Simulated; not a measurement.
Run report: LaHg, band-structure calculation

The run: band-structure calculation of LaHg (Pm-3m, 2 atoms in the cell). Method and program: DFT, LDA, PAW with the program's default frozen-core files, scalar-relativistic, no spin polarisation.

The structure derives from an entry of the Crystallography Open Database. Its volume is 0.75 times that of the source entry. It belongs to a series of runs on one base structure; here: volume scaled by 0.75, PAW files. Figures and captions count atoms from 1; the log counts them from 0 in places.

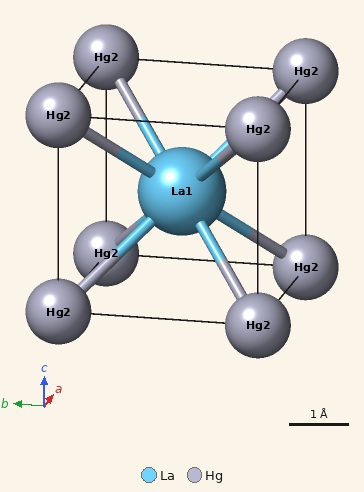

*The structure (ball-and-stick view of the cell of the calculation, seen at an oblique angle; atoms are numbered from 1 in the order of the input).*

Near neighbours in the crystal (not all of them lie inside the picture): La has 8 Hg at 3.04 Å; Hg has 8 La at 3.04 Å.

Summary

```tsv
quantity	value
outcome	converged
space group (tolerance 0.01 Å)	Pm-3m (221)
electrons treated	31
free energy	−19598.9725 eV
Fermi energy	18.644 eV
pressure	24.90 GPa
field gradient V_zz (10²¹ V/m²)	zero at all sites
electronic character	metal
largest force (length of the vector)	under 0.001 eV/Å
hardware	1 thread of Intel Xeon @ 2.90GHz (Ice Lake), 16 GiB of memory available, shared host
wall time	4.3 s
peak memory	0.48 GiB
```

The program warns: the field gradients leave out spin–orbit coupling. Spin–orbit coupling is left out, which matters for Hg. The cell is under a pressure of 25 GPa at this level, so it is not at its volume of zero pressure.

Input file
```yaml
crystal:
  lattice:
    - [3.5106769854, 0.0, 0.0]
    - [0.0, 3.5106769854, 0.0]
    - [0.0, 0.0, 3.5106769854]
  atoms:
    - { symbol: La, position: [0.5, 0.5, 0.5] }
    - { symbol: Hg, position: [0.0, 0.0, 0.0] }
kpoints:
  mp_grid: { grid: [9, 9, 9] }
  band_path:
    path:
      - [0.0, 0.0, 0.0]
      - [0.0, 0.5, 0.0]
      - [0.5, 0.5, 0.0]
      - [0.0, 0.0, 0.0]
      - [0.5, 0.5, 0.5]
      - [0.0, 0.5, 0.0]
      - [0.5, 0.5, 0.5]
      - [0.5, 0.5, 0.0]
    npoints: 6
scf:
  occupations: { method: fermi_dirac, width: 0.05 }
hamiltonian:
  xc: lda
  pseudopotentials: { kind: paw }
output:
  forces: true
  stress: true
  eigenvalues: true
  efg: { contact_densities: true }
  populations: true
```

Launch command:
```bash
dft run input.yaml --threads 1 --pin off --max-ram 2048MiB --backend cpu --events-out ev --progress --plain --runs-dir out
```

What the program printed
```
La: projections on atomic orbitals take those of the free atom [Kr 4d10] 4f0 5s2 5p6 5d1 6s2, of charge +0.00 (hamiltonian.pseudopotentials.projection_atoms); the dataset's partial waves leave at most 1.9e-5 of an orbital's norm unspanned inside its sphere
La, Hg: output.efg is read without spin–orbit coupling, which moves field gradients at and beside such atoms by some per cent and up to a factor of two; PAW files take it under magnetization.noncollinear and magnetization.spin_orbit
Engine: dft, x86_64-unknown-linux-gnu
Pseudopotentials: kind: paw
Pseudopotential: La, paw, valence charge 11, recommended cutoff 420 eV (normal), La.paw
Pseudopotential: Hg, paw, valence charge 20, recommended cutoff 420 eV (normal), Hg.paw
Functional definition: SPW92
  exchange = slater_x
  correlation = pw_c
Crystal: 2 atoms, lattice volume = 43.269 Å³
Basis set: ecut = 420 eV, 847 PW (Γ)
Bands: 20, of which v1, the nominal top of the filled ones, is band 16 counted from 1 (15 counted from 0)
Symmetry: 48 space group operations
Space group: Pm-3m (ITA 221), of the structure as read, at distance tolerance 3.5e-5 Å
k-points: 35 of 729
Non-local potential: La, projectors of the file, l = 0: 3, l = 1: 2, l = 2: 2, l = 3: 3
Non-local potential: Hg, projectors of the file, l = 0: 3, l = 1: 2, l = 2: 2, l = 3: 1
PAW form: soft (Blöchl's): semilocal exchange-correlation on the pseudo side does not see the compensation charge
PAW frozen core: La, regenerated for the run's functional, and the local potential with it (the file was generated under x = pbe(κ = 0.804, μ = 0.2195149727645171), c = pbe(β = 0.06672455060314922))
PAW frozen core: Hg, regenerated for the run's functional, and the local potential with it (the file was generated under x = pbe(κ = 0.804, μ = 0.2195149727645171), c = pbe(β = 0.06672455060314922))
PAW one-centre angular grid: La, 590 points (default); XC on 64 Gauss nodes
PAW one-centre angular grid: Hg, 590 points (default); XC on 64 Gauss nodes
Initial density: superposition of atomic densities (neutral atoms: chi_scale 0, normalization atom), corrected by the library's trained network
Initial wavefunctions: pseudopotential atomic-orbital guess
Functional: x = slater, c = lda
SCF iter   1: F=—  HF=-19598.975351 eV  |F-HF|=—  |Δ(HF+E_count)|=         —  Δρ=5.74e-3  dr2=9.88e-3  ethr=1.77e-3  ⟨swp⟩=3.6  Hψ=3017  notcnv=0
preconditioner: auto → Kerker (q_TF=auto, 2.581 Å⁻¹)  [metal: Δε(μ)=0.032 eV  Ē_g=10.759 eV  σ=0.050 eV  W_gap=0.16  n_scr=18 (ndim 8)  ℏωp=25.9 eV  f_vac=0.000  D(μ)=3.06/eV (n_scr^D=26)]
SCF iter   2: F=—  HF=-19598.972766 eV  |F-HF|=—  |Δ(HF+E_count)|=   2.59e-3  Δρ=2.77e-3  dr2=1.71e-3  ethr=3.19e-5  ⟨swp⟩=2.9  Hψ=1540  notcnv=0
SCF iter   3: F=—  HF=-19598.972528 eV  |F-HF|=—  |Δ(HF+E_count)|=   2.38e-4  Δρ=7.64e-4  dr2=1.35e-4  ethr=5.51e-6  ⟨swp⟩=2.0  Hψ=1228  notcnv=0
SCF iter   4: F=—  HF=-19598.972533 eV  |F-HF|=—  |Δ(HF+E_count)|=   4.74e-6  Δρ=1.18e-4  dr2=5.61e-6  ethr=4.35e-7  ⟨swp⟩=1.8  Hψ=801  notcnv=0
SCF iter   5: F=—  HF=-19598.972526 eV  |F-HF|=—  |Δ(HF+E_count)|=   7.12e-6  Δρ=2.77e-5  dr2=3.63e-7  ethr=1.81e-8  ⟨swp⟩=2.7  Hψ=1227  notcnv=0
SCF iter   6: F=-19598.972526 eV  HF=-19598.972526 eV  |F-HF|=2.07e-9  |Δ(HF+E_count)|=   5.52e-8  Δρ=3.87e-6  dr2=5.54e-9  ethr=3.23e-10  ⟨swp⟩=7.1  Hψ=3285  notcnv=0
SCF 1 converged in 6 iterations: F = -19598.972526 eV  dr2 = 5.54e-9
  greatest PAW one-centre occupation: 1.000 electrons in one spin orbital (limit 2), on the Hg atom at site 1 (counted from 0), in its partial waves of l = 0
```

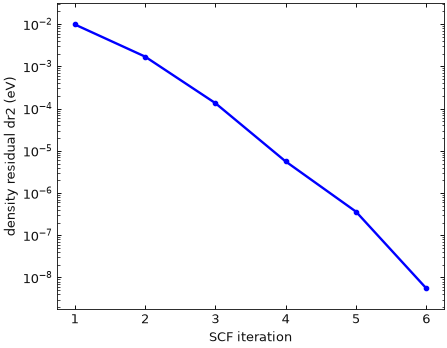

*Convergence of the self-consistent field: density residual dr2 against the SCF iteration.*

The residual falls at every step.

```
NSCF: frozen V_eff on 43 k-points
SCF converged after 6 iterations
Free energy (F): -19598.972526 eV
Harris-Foulkes:  -19598.972526 eV  (|F-HF|=2.07e-9)
Internal energy: -19598.948926 eV  (E = F + TS)
E sigma→0 (E₀):  -19598.960726 eV
Entropy (-TS):   -0.023600 eV (-11.800 meV/atom)
Fermi energy:    18.643896 eV
--- Per-component energies (eV) ---
  E_band       = -300.151580
  E_kinetic    = 811.343622
  E_local      = -2783.879969  (includes V_loc(G=0)·N_el)
  E_nonlocal   = 176.861573
  E_hartree    = 1214.219955
  E_xc         = -364.610772
  E_vxc        = -418.919651  (∫ρ·V_xc dr)
  E_paw        = -14898.530369  (= ΣΔE_a)
  E_vpaw       = -513.996901  (= ΣTr[D̂ρ^β])
  E_aug_tail   = 0.000825  (compensation charges beyond the density's cutoff)
  E_ewald      = -3755.252600
  E_core_change = 0.898809  (= ΣΔE_core)
  E_smearing   = -0.023600  (= −TS)
  E_closure    = 0.000000  (closes the sum)
  Σ components = -19598.972526   (vs F -19598.972526, Δ=0.00e0)
--- Forces (eV/Å), atoms counted from 1 ---
  atom   1  La     0.00000000     0.00000000    -0.00000000
  atom   2  Hg     0.00000000     0.00000000    -0.00000000
  max |Σ_I F_I| component: 6.71e-30 eV/Å
--- Stress (GPa, compression-positive) ---
       24.899776       0.000000       0.000000
        0.000000      24.899776       0.000000
        0.000000       0.000000      24.899776
  P = ⅓ Tr σ = 24.8998 GPa (248.998 kbar)
--- PAW observables at the nuclei: V_zz in 10²¹ V/m², potentials from the cell's mean, atoms counted from 1 ---
  atom   1  La V_zz =    +0.000000   η = 0.0000   by run symmetry: forbidden
            electrostatic potential = -9886.513717 V   contact ρ = 2238470.163541 e/Å³
  atom   2  Hg V_zz =    +0.000000   η = 0.0000   by run symmetry: forbidden
            electrostatic potential = -16800.059623 V   contact ρ = 14075869.631748 e/Å³
--- Band table (eV; the first three rows and the last of 35) ---
  k-point 0: bands = ["-97.5993", "-45.8805", "-45.8805", "-45.8805", "-13.9882", "2.8320", "2.8320", "2.8320", "9.7828", "9.7828", "10.5844", "10.6777", "10.6777", "10.6777", "18.5895", "18.5895", "20.6826", "20.6826", "20.6826", "20.7528"]
  k-point 1: bands = ["-97.5993", "-45.8811", "-45.8804", "-45.8804", "-13.9688", "2.5862", "2.8377", "2.8377", "9.8102", "9.9129", "10.6851", "10.6922", "10.6922", "10.8997", "18.5163", "18.7347", "20.5100", "20.6284", "20.6284", "20.7515"]
  k-point 2: bands = ["-97.5993", "-45.8829", "-45.8803", "-45.8803", "-13.9191", "2.0305", "2.8521", "2.8521", "9.8813", "10.2375", "10.7041", "10.7332", "10.7332", "11.7037", "18.3299", "18.6752", "20.2356", "20.3892", "20.3892", "20.7477"]
  k-point 34: bands = ["-97.5991", "-45.8852", "-45.8852", "-45.8852", "-13.5443", "1.6811", "1.6811", "1.6930", "10.7991", "10.9121", "10.9121", "11.2233", "11.2233", "14.5396", "15.6558", "15.6558", "17.0248", "20.8902", "20.8902", "20.9089"]
--- Löwdin populations: 2 sites ---
  site symbol       q [e]
     0     La     11.9373
     1     Hg     18.8354
  spilling = 0.007333 (of n_electrons = 31.000000)
```

File populations.tsv
```
# site	symbol	l	j	q
# orbitals = lowdin
# n_electrons = 31.000000
# spilling = 0.007333
# projection_atom_La: [Kr 4d10] 4f0 5s2 5p6 5d1 6s2
0	La	0_5S	-	1.910572
0	La	0_6S	-	0.773808
0	La	1_5P	-	5.901810
0	La	2_5D	-	3.079155
0	La	3_4F	-	0.271914
1	Hg	0_5S	-	1.951370
1	Hg	0_6S	-	1.142260
1	Hg	1_5P	-	5.983587
1	Hg	2_5D	-	9.758185
```

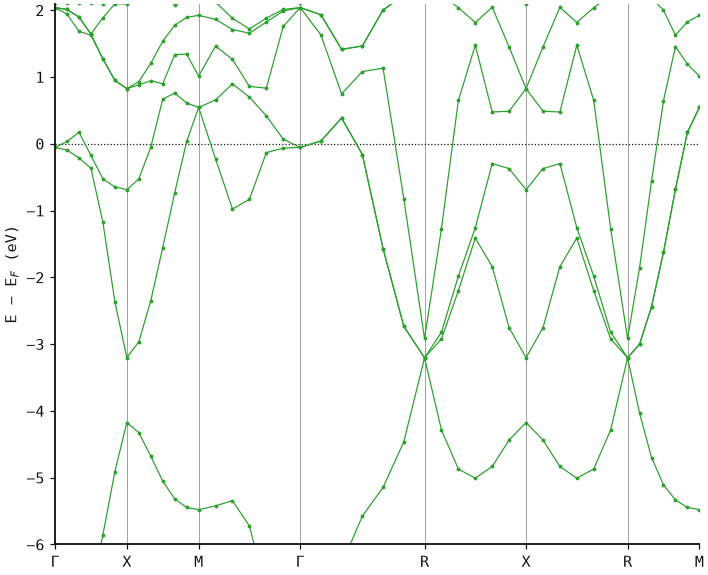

*Band structure along Γ–X–M–Γ–R–X–R–M, with energies from the Fermi level.*

Bands cross the Fermi level: a metal at this level of theory.
